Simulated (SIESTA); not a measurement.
# Co: 7 runs along one coordinate

System: Co (P6₃/mmc, 4 atoms in the cell).
Method: Kohn-Sham DFT of a periodic cell, PBE, PseudoDojo 0.4 standard, converted to PSML, spin-polarised (SIESTA 5.4.2).

The 7 runs differ only in the geometry, by an even scaling of the cell at fixed fractional positions. The structure derives from a Materials Project entry.

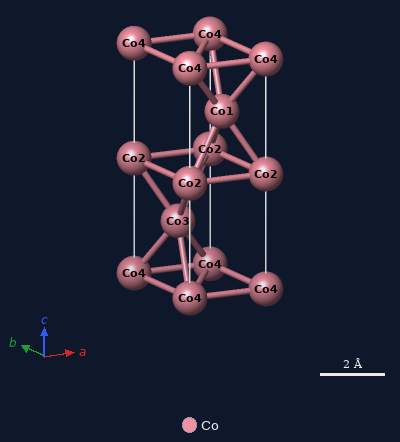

Figure 1. The structure of run 4 (ball-and-stick view of the cell of the calculation, seen at an oblique angle; atoms are numbered from 1 in the order of the input). An atom can appear more than once, as a periodic image.

## Input of run 4
```
SystemName                      Co
SystemLabel                     Co
NumberOfSpecies                 1
NumberOfAtoms                   4
%block ChemicalSpeciesLabel
  1  27 Co
%endblock ChemicalSpeciesLabel

LatticeConstant                 1.0 Ang
%block LatticeVectors
     2.4705617809     0.0000000000     0.0000000000
    -1.2352808905     2.1395692639     0.0000000000
     0.0000000000     0.0000000000     8.0882338000
%endblock LatticeVectors
AtomicCoordinatesFormat         Fractional
%block AtomicCoordinatesAndAtomicSpecies
     0.6666666667     0.3333333333     0.7500000000  1  Co
     0.0000000000     0.0000000000     0.5000000000  1  Co
     0.3333333333     0.6666666667     0.2500000000  1  Co
     0.0000000000     0.0000000000     0.0000000000  1  Co
%endblock AtomicCoordinatesAndAtomicSpecies

%block kgrid.MonkhorstPack
   12   0   0  0.0
    0  12   0  0.0
    0   0   4  0.0
%endblock kgrid.MonkhorstPack
XC.Functional                   GGA
XC.Authors                      PBE
PAO.BasisSize                   DZP
PAO.EnergyShift                 0.003 Ry
Mesh.Cutoff                     800 Ry
Spin                            polarized
%block DM.InitSpin
    1   2.000
    2   2.000
    3   2.000
    4   2.000
%endblock DM.InitSpin
OccupationFunction              FD
ElectronicTemperature           0.05 eV
MaxSCFIterations                200
SCF.MustConverge                false
SCF.Mixer.Method                Pulay
SCF.Mixer.Weight                0.1
SCF.Mixer.History               10
SCF.DM.Tolerance                5.0e-05
SCF.H.Tolerance                 1.0e-03 eV
WriteForces                     true
Charge.Mulliken                 end
Charge.Hirshfeld                end
Charge.Voronoi                  end
SaveRho                         true
SaveElectrostaticPotential      true
%block PAO.Basis
  Co 5
  n=3 0 2
    2.527 0.000
  n=4 0 2
    7.356 0.000
  n=3 1 2
    2.822 0.000
  n=4 1 1
    7.356
  n=3 2 2
    4.649 0.000
%endblock PAO.Basis
```

Command:
```bash
siesta Co.fdf > Co.out 2>&1
```

Run 3 has the same physical settings and fractional positions; its lattice vectors (Å) are:
```
   2.453980    0.000000    0.000000
  -1.226990    2.125209    0.000000
   0.000000    0.000000    8.033949
```

## Results, with one run withheld

| run | volume per atom (Å³) | free energy per atom, from the lowest run given (meV) | pressure (GPa) |
| --- | --- | --- | --- |
| 1 | 10.047 | 53.23 | 20.73 |
| 2 | 10.261 | 29.40 | 15.02 |
| 3 | 10.475 | ? | ? |
| 4 | 10.688 | 3.11 | 4.85 |
| 5 | 10.902 | 0.00 | −0.16 |
| 6 | 11.116 | 2.89 | −3.95 |
| 7 | 11.330 | 10.30 | −7.21 |

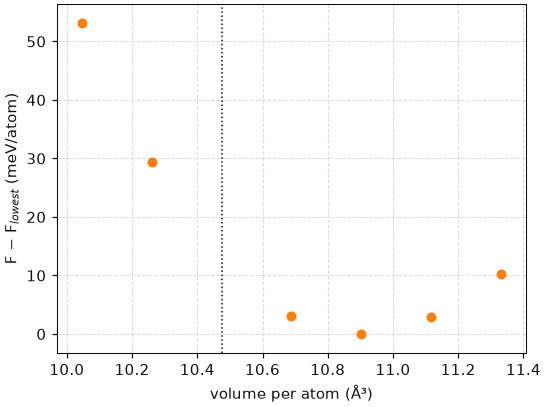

Figure 2. Free energy per atom of the runs given; the dotted line marks run 3.

Estimate the energy of run 3 from the others.

A cubic polynomial in V^(−2/3) (the Birch–Murnaghan form), fitted to the 6 runs given, misses them by at most 0.27 meV per atom. With x = V^(−2/3) − 0.20584 Å⁻², it reads F = 2.7341 + 2077.2 x + 4.0387e+05 x² − 2.7418e+05 x³ (meV per atom). At run 3 it gives 12.77 meV per atom, and the run itself gives 13.01. The slope of the fit gives a pressure −dF/dV of 9.64 GPa there, and the run prints 9.95 GPa. The two needn't agree exactly: the fit is approximate, and the printed stress carries an error of its own. The fit has its minimum at 10.911 Å³ per atom, where V d²F/dV² gives 219 GPa. Cell shape and fractional positions are held, so this is the stiffness under even scaling; the relaxed bulk modulus wasn't computed.

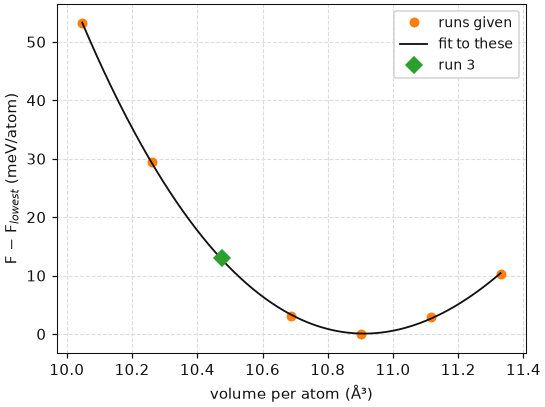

Figure 3. The fit and the withheld run.

## Some lines of the output (run 3)
```
[...]
outcell: Cell volume (Ang**3)        :     41.8988
stepf: Fermi-Dirac step function
siesta: Etot    =    -16651.091480
siesta: FreeEng =    -16651.118055
        iscf     Eharris(eV)        E_KS(eV)     FreeEng(eV)     dDmax    Ef(eV) dHmax(eV)
siesta: E_KS(eV) =           -16655.9110
siesta: E_KS - E_eggbox =    -16655.9110
siesta: Etot    =    -16655.911008
siesta: FreeEng =    -16655.943565
siesta:         Fermi =      -5.680259
siesta: Cell volume =         41.898825 Ang**3
    Orbital volume contribution        =           3.358466 eV
```

Notes: Points of doubt noted for this run: mulliken charges mean little with such far-reaching orbitals. With a small basis of atomic orbitals these values can differ much from converged plane-wave results.

Cost: 7 timed runs behind this (PBE single point; inputs of 4 atoms) needed 3.2 to 3.6 min of wall time each (median 3.4 min), on one thread of Arm Neoverse V2. The hosts were shared, so the times are rough.
